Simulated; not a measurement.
## Energy of SnO along a strain of the cell

System: SnO (P2₁, 4 atoms in the cell).
Method: DFT r2SCAN, scalar-relativistic, plane waves, PAW, no spin polarisation.

The 8 runs differ only in the geometry, by a strain of the cell at fixed fractional positions. Against run 5, the strain is εxx = −0.01 η, εxy = η and εyy = −0.01 η. The structure derives from a Materials Project entry.

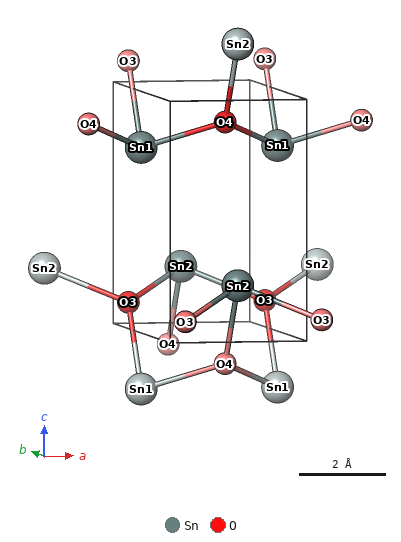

Figure 1. The structure of run 5 (ball-and-stick view of the cell of the calculation, set on other vectors, seen slightly off an axis; neighbours outside the cell are drawn fainter; atoms are numbered from 1 in the order of the input).

### Input of run 5
```yaml
crystal:
  lattice:
    - [3.355005, 0.0377438062, 0.0]
    - [0.06383367, 5.674104, 0.0]
    - [0.0, 0.0, 4.22197]
  atoms:
    - { symbol: Sn, position: [0.0, 0.231909, 0.513144] }
    - { symbol: Sn, position: [0.5, 0.768091, 0.013144] }
    - { symbol: O, position: [0.0, 0.89125, 0.736857] }
    - { symbol: O, position: [0.5, 0.10875, 0.236857] }
basis:
  ecutwfc: 350.0
kpoints:
  mp_grid: { grid: [4, 4, 4] }
hamiltonian:
  xc: r2scan
scf:
  occupations: { method: gaussian, width: 0.05 }
output:
  forces: true
  stress: true
  eigenvalues: true
```

Command:
```bash
dft run input.yaml --threads 1 --pin off --max-ram 2560MiB --backend cpu --events-out ev --progress --plain --runs-dir out
```

Run 7 differs from it as follows:
```diff
-    - [3.355005, 0.0377438062, 0.0]
-    - [0.06383367, 5.674104, 0.0]
+    - [3.355005, 0.0754876125, 0.0]
+    - [0.12766734, 5.674104, 0.0]
```

### Results, with one run withheld

| run | strain parameter η (%) | free energy per atom, from the lowest run given (meV) | pressure (GPa) | gap on the mesh (eV) |
| --- | --- | --- | --- | --- |
| 1 | −4.1255 | 6.19 | −2.99 | 2.02 |
| 2 | −2.6253 | 1.42 | −3.08 | 2.02 |
| 3 | −0.7501 | 0.00 | −3.12 | 2.03 |
| 4 | −0.3750 | 0.56 | −3.11 | 2.03 |
| 5 | 0.0000 | 1.00 | −3.09 | 2.03 |
| 6 | 0.7501 | 2.32 | −3.06 | 2.02 |
| 7 | 1.1251 | ? | ? | ? |
| 8 | 1.5002 | 4.82 | −3.02 | 2.02 |

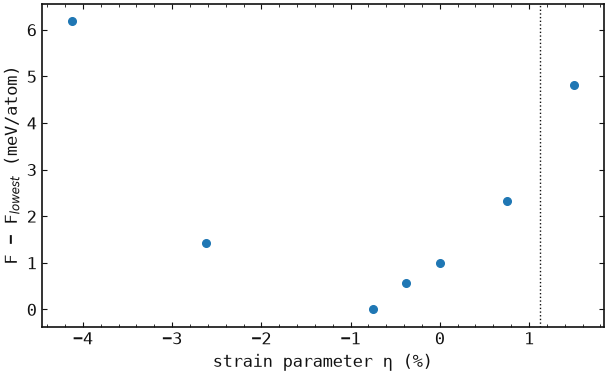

Figure 2. Free energy per atom of the runs given; the dotted line marks run 7.

Estimate the energy of run 7 from the others.

A cubic polynomial in the coordinate, fitted to the 7 runs given, misses them by at most 0.17 meV per atom. With x = η + 0.8037, it reads F = 0.071478 + 0.52005 x + 0.67952 x² − 0.0093243 x³ (meV per atom). At run 7 it gives 3.54 meV per atom, and the run itself gives 3.78. The fit has its minimum at η = −1.1834 %.

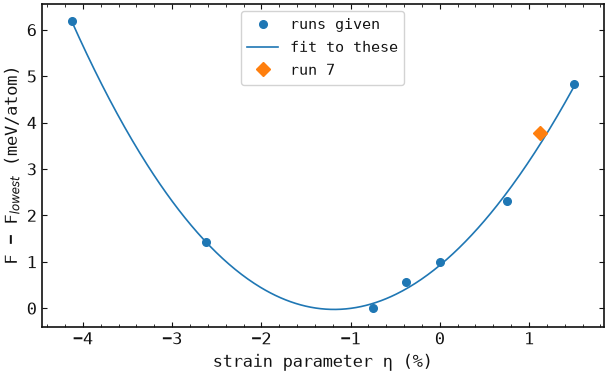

Figure 3. The fit and the withheld run.

### Output, shortened to warnings, some set-up lines, iterations and results (run 7)
```
Warning: basis.ecutwfc = 350 eV is below the records' recommended 500 eV, and the density's cutoff is lower with it unless basis.ecutrho_ratio is high enough to keep the records' density cutoff: compare with a run at a higher cutoff
Basis set: ecut = 350 eV, 1189 PW (Γ), exchange–correlation on 96×144×108 points (64 copies of the dense FFT grid, shifted against one another)
Symmetry: 2 space group operations
k-points: 30 of 64 (time reversal used)
Initial density: superposition of atomic densities (neutral atoms: chi_scale 0, normalization atom), corrected by the library's trained network
[...]
SCF iter   1: F=—  HF=-13214.092401 eV  |F-HF|=—  |Δ(HF+E_count)|=         —  Δρ=8.35e-3  dr2=3.62e-2  dr2_τ=1.01e-1  ethr=1.77e-3  ⟨swp⟩=6.1  Hψ=3320  notcnv=0
SCF iter   2: F=—  HF=-13214.152986 eV  |F-HF|=—  |Δ(HF+E_count)|=   6.06e-2  Δρ=4.98e-3  dr2=1.21e-2  dr2_τ=8.60e-4  ethr=9.04e-5  ⟨swp⟩=2.0  Hψ=1380  notcnv=0
SCF iter   3: F=—  HF=-13214.152622 eV  |F-HF|=—  |Δ(HF+E_count)|=   3.65e-4  Δρ=1.25e-3  dr2=1.23e-3  dr2_τ=6.85e-5  ethr=3.03e-5  ⟨swp⟩=2.7  Hψ=1207  notcnv=0
SCF iter   4: F=—  HF=-13214.152575 eV  |F-HF|=—  |Δ(HF+E_count)|=   4.70e-5  Δρ=8.61e-4  dr2=5.20e-4  dr2_τ=8.02e-5  ethr=3.07e-6  ⟨swp⟩=2.0  Hψ=1020  notcnv=0
SCF iter   5: F=—  HF=-13214.152487 eV  |F-HF|=—  |Δ(HF+E_count)|=   8.72e-5  Δρ=3.31e-4  dr2=7.98e-5  dr2_τ=2.21e-6  ethr=1.30e-6  ⟨swp⟩=2.1  Hψ=859  notcnv=0
SCF iter   6: F=—  HF=-13214.152479 eV  |F-HF|=—  |Δ(HF+E_count)|=   7.93e-6  Δρ=9.93e-5  dr2=7.09e-6  dr2_τ=2.01e-7  ethr=1.99e-7  ⟨swp⟩=2.0  Hψ=920  notcnv=0
SCF iter   7: F=—  HF=-13214.152479 eV  |F-HF|=—  |Δ(HF+E_count)|=   6.93e-7  Δρ=1.57e-5  dr2=1.59e-7  dr2_τ=6.19e-9  ethr=1.77e-8  ⟨swp⟩=2.0  Hψ=946  notcnv=0
SCF iter   8: F=-13214.152479 eV  HF=-13214.152479 eV  |F-HF|=8.57e-9  |Δ(HF+E_count)|=   2.89e-8  Δρ=3.95e-6  dr2=1.46e-8  dr2_τ=7.98e-10  ethr=2.50e-10  ⟨swp⟩=6.0  Hψ=3078  …
SCF 1 converged in 8 iterations: F = -13214.152479 eV  dr2 = 1.46e-8
SCF converged after 8 iterations
Free energy (F): -13214.152479 eV
Harris-Foulkes:  -13214.152479 eV  (|F-HF|=8.57e-9)
Internal energy: -13214.152479 eV  (E = F + TS)
E sigma→0 (E₀):  -13214.152479 eV
Fermi energy:    8.088527 eV
--- Per-component energies (eV) ---
  E_band       = -283.423040
  E_kinetic    = 723.658816
  E_local      = -3020.476317  (includes V_loc(G=0)·N_el)
  E_nonlocal   = 27.989892
  E_hartree    = 1588.533709
  E_xc         = -895.834352
  E_vxc        = -419.470861  (∫ρ·V_xc dr)
  E_paw        = -8636.965400  (= ΣΔE_a)
  E_vpaw       = -799.056107  (= ΣTr[D̂ρ^β])
  E_aug_tail   = 0.006534  (compensation charges beyond the density's cutoff)
  E_vtau       = 26.856759  (kinetic-family band-sum trace: ∫τ·v_τ [+ j·A + Jᵃ·Aᵃ] dr)
  E_ewald      = -3002.472119
  E_core_change = 1.406758  (= ΣΔE_core)
  E_smearing   = -0.000000  (= −TS)
  E_closure    = 0.000000  (closes the sum)
  Σ components = -13214.152479   (vs F -13214.152479, Δ=0.00e0)
--- Forces (eV/Å), atoms counted from 1 ---
  atom   1  Sn    -0.20969732    -0.59183112    -0.18531779
  atom   2  Sn     0.20969732     0.59183112    -0.18531779
  atom   3  O      0.02067597     0.19261836     0.18528859
  atom   4  O     -0.02067597    -0.19261836     0.18528859
  max |Σ_I F_I| component: 5.84e-5 eV/Å
--- Stress (GPa, compression-positive) ---
       -3.928384      -1.320441       0.000000
       -1.320439      -2.596964       0.000000
        0.000000       0.000000      -2.596857
  P = ⅓ Tr σ = -3.0407 GPa (-30.407 kbar)
```

The program warns: the cutoff is below the recommended one.

Timing: 8 timed runs behind this (r2SCAN single point; inputs of 4 atoms) needed 11 to 13 s of wall time each (median 12 s), on one thread of AMD EPYC (Zen 3). The hosts were shared, so the times are rough. The program was a development build.
